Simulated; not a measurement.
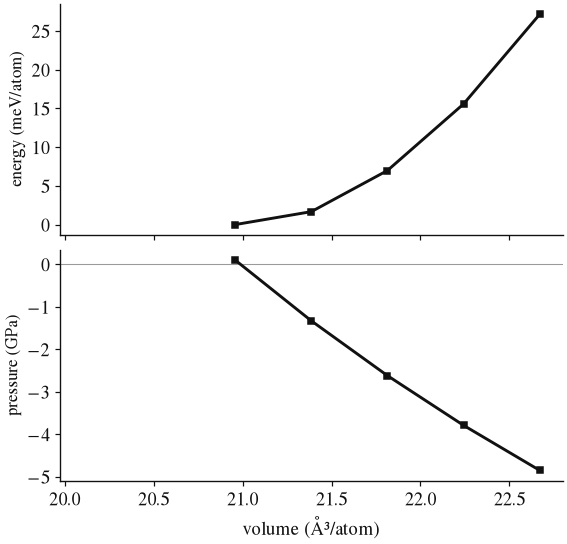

Plotted: energy and pressure against volume for YbP, space group Fm-3m (No. 225).

Cell as given: a = 3.926 Å, b = 3.926 Å, c = 3.926 Å, α = 60.00°, β = 60.00°, γ = 60.00°; 2 atoms.

Computed with an electronic-structure code: plane-wave DFT, collinear spins; energies at scaled volumes of the given cell, shape and fractions fixed, counted from the fit's minimum, third-order Birch-Murnaghan fit. Level: PBEsol, collinear spin.

k mesh 8×8×8; occupations Fermi–Dirac; smearing width 0.05 eV; potentials built-in PAW; wave cutoff 420 eV; density cutoff 1680 eV.

The points at volume 20.10 Å³/atom and 20.53 Å³/atom are left out of the plot. What values does the calculation give there?

| volume (Å³/atom) | energy (meV/atom) | pressure (GPa) |
| --- | --- | --- |
| 20.10 | 9.14 | 3.43 |
| 20.53 | 2.35 | 1.68 |

The PBEsol equation of state behind this (2 atoms in its input) took 28 s (wall time) on 2 threads of Intel Xeon Platinum 8259CL (Skylake/Cascade Lake). The host was shared with other jobs. The program was a development build.
